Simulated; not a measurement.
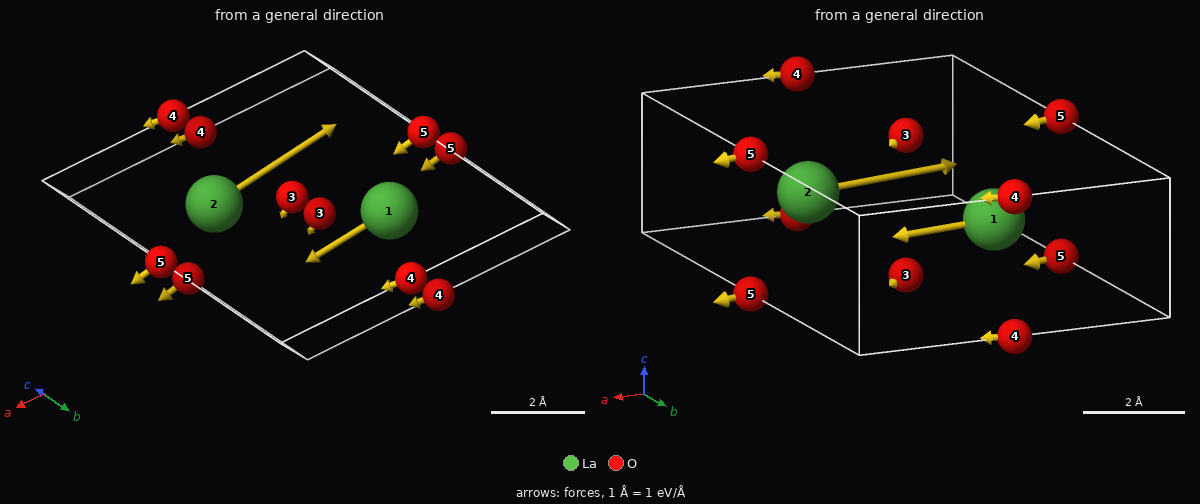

Spheres-only model, viewed from two general directions. The frame is the simulation cell; atoms at its boundary are shown with their periodic copies. The arrows are the computed forces on the atoms.

System: La2O3. Electronic-structure method: unnamed code, DFT r2SCAN, scalar-relativistic, plane waves, PAW. Parameters: E_cut = 500 eV, a 4×4×8 sampling of the Brillouin zone, Gaussian smearing of 0.05 eV, no spin polarisation.

**Could this be the end point of a relaxation?**

No. The atoms still feel forces of up to about 2.6 eV/Å, far above a usual threshold of 0.01 to 0.03 eV/Å.

**Which atom is furthest from force balance?**

La2, about 2.6 eV/Å.

The structure comes from a structure as deposited in the Crystallography Open Database. The cell was then strained or its atoms displaced on purpose. The program was used for an electronic-structure calculation on it.

Cost: the r2SCAN single point behind this (5 atoms in its input) needed 14 s of wall time on 4 threads of Intel Xeon at 2.8 GHz (Skylake/Cascade Lake), with a peak memory of 0.75 GiB. The host was shared, so the time is rough. The program was a development build.
